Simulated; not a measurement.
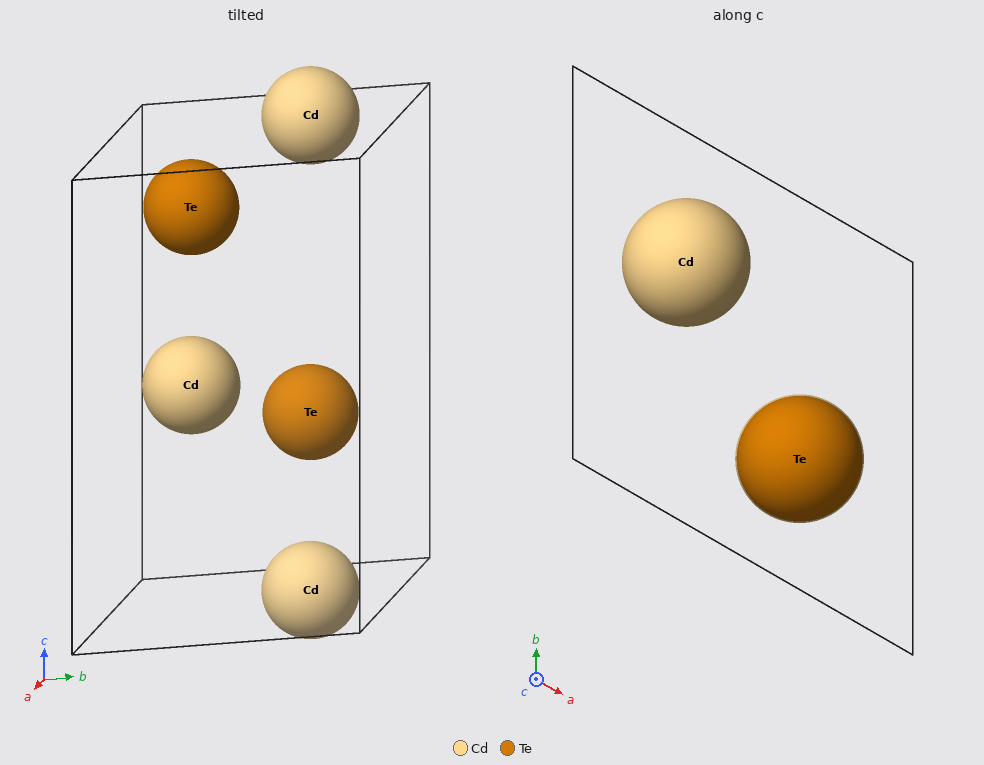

A spheres-only picture of a crystal structure, seen slightly off an axis and along the c axis. The conventional unit cell is drawn as a box.

CdTe, wurtzite, space group P6_3mc (No. 186), a = 4.769 Å, b = 4.769 Å, c = 7.818 Å, α = 90.00°, β = 90.00°, γ = 120.00°. The model was built from a structure listed in the Materials Project. The cell was then strained or its atoms displaced on purpose. The program was used for an electronic-structure calculation on it.

This one geometry was computed with an electronic-structure code (DFT, plane waves, PAW) at three levels of theory: HSE06, PBE and r2SCAN. It was relaxed with r2SCAN and then strained.

### How does the band gap change with the level of theory?

PBE: a gap of 0.44 eV, direct; r2SCAN: a gap of 0.93 eV, direct; HSE06: a gap of 1.25 eV, direct.

### Collect the results in a table.

| level | cutoff (eV) | k-mesh of the run's cell | gap (eV) | pressure (GPa) |
| --- | --- | --- | --- | --- |
| HSE06 | 420 | 6×6×2 | 1.25 | -2.8 |
| PBE | 420 | 6×6×4 | 0.44 | -1.8 |
| r2SCAN | 500 | 6×6×4 | 0.93 | -2.9 |

Gaps are taken on the k-mesh, the band path or extra points of each run.

Wall times with 4 atoms in the input: PBE single point, 3.5 s; r2SCAN single point, 6 s; HSE06 single point, 90 s. They ran on 4 threads of AMD EPYC 7R43 (Zen 3). This isn't a like-for-like benchmark. The hosts were shared, so the times are rough. The program was a development build.
